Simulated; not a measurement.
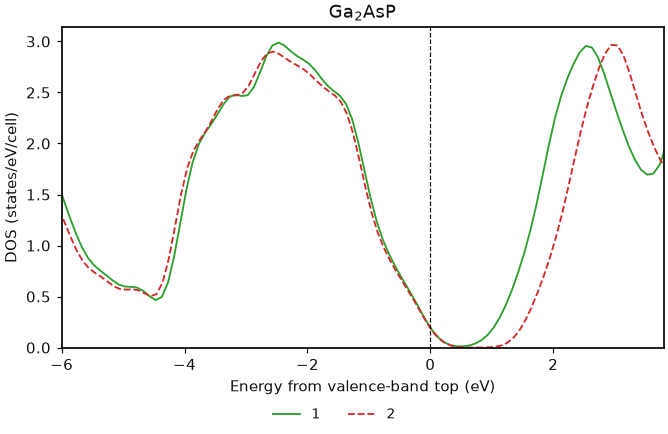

Total densities of states of Ga$_{2}$AsP, space group R3m (No. 160), 4 atoms in the primitive cell (a = 3.930 Å, c = 19.252 Å (hexagonal axes)), by two methods on the same cell. The DOS curves are built from the levels of the k mesh with Gaussians 0.55 eV wide, which also blur the band edges; ripples of that width can come from the mesh. Each is counted from its own valence-band top.

Question: Which curve is which? The methods: r2SCAN, LDA.

Answer: 1 is LDA; 2 is r2SCAN. LDA gives a gap of 0.80 eV and r2SCAN gives a gap of 1.46 eV.

Settings. LDA: built-in PAW, no spin polarisation, no spin-orbit coupling, 8×8×8 k mesh, 420 eV cutoff, Fermi-Dirac smearing of 0.05 eV. r2SCAN: built-in PAW, no spin polarisation, no spin-orbit coupling, 8×8×8 k mesh, 500 eV cutoff, Fermi-Dirac smearing of 0.05 eV.

Gaps are the smallest over all k points computed. Spin-orbit coupling is left out, which matters for As. The PAW data sets were made with another functional. LDA, GGA and most meta-GGA functionals understate gaps. The cell comes from a database of computed structures, and whether it is the stable form of this composition wasn't checked.

Wall time of the runs with 4 atoms in the input: LDA band structure, 28 s; r2SCAN band structure, 37 s. They ran on one thread of Intel Xeon at 2.3 GHz. Each time covers all that its run computed. The hosts were shared, so the times are rough. The program was a development build.
